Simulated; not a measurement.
Read the following structure.

```
Ge
1.0
     3.99697    0.00000    0.00000
    -1.99848    3.46148    0.00000
     0.00000    0.00000   22.42634
Ge
6
Direct
  0.33333 0.66667 0.33422
  0.66667 0.33333 0.36909
  0.66667 0.33333 0.48176
  0.33333 0.66667 0.51824
  0.33333 0.66667 0.63091
  0.66667 0.33333 0.66578
```

Characterise the structure given above.

The element is germanium. The cell holds six atoms. Ge takes three kinds of site: 2d with three Ge in a trigonal pyramidal arrangement at 2.44 Å; 2d with four Ge in a tetrahedral arrangement at 2.44 to 2.53 Å; 2d with four Ge in a tetrahedral arrangement at 2.45 to 2.53 Å. The contacts within bonding distance build Ge layers parallel to (001).

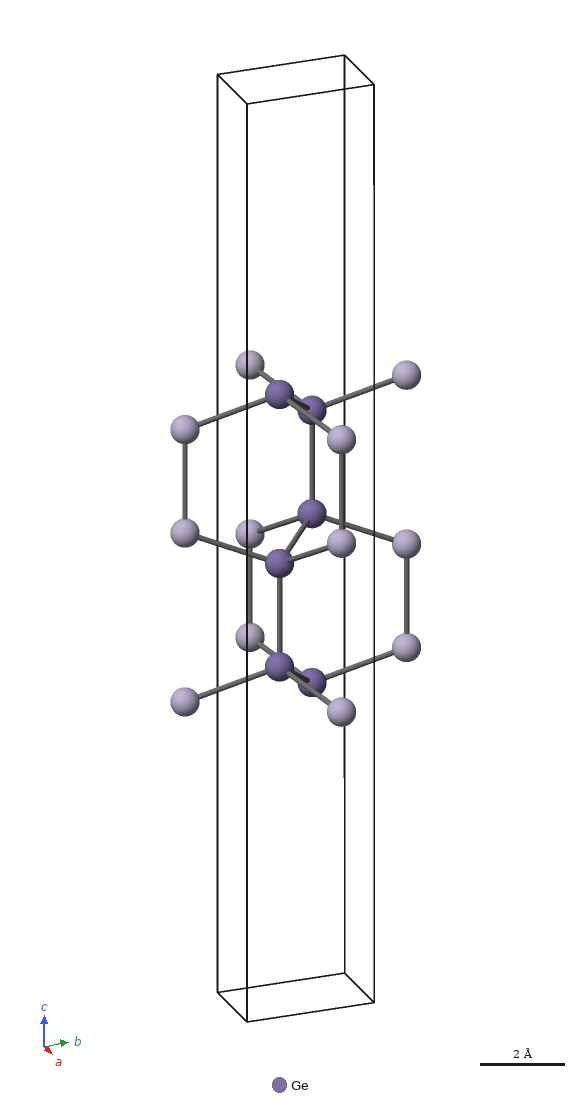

An orthographic ball-and-stick view of the structure, slightly off an axis. The wireframe shows the simulation cell. Atoms of adjacent cells appear where they bond to atoms in the box, in fainter colours. Colours: germanium purple.

The cell started as a structure based on an entry of the Materials Project, from which, or from its relaxed cell, a slab was cut. The atoms were relaxed in a fixed cell with DFT PBEsol, scalar-relativistic, plane waves, PAW.

Time and hardware: the PBEsol relaxation behind this (6 atoms in its input) took 1.9 min of wall time on one thread of AMD EPYC 7R43 (Zen 3), with a peak memory of 0.55 GiB. Command: `dft run input.yaml --threads 1 --pin off --max-ram 2560MiB --backend cpu --events-out ev --progress --plain --runs-dir out`. The host was shared with other jobs. The program was a development build.
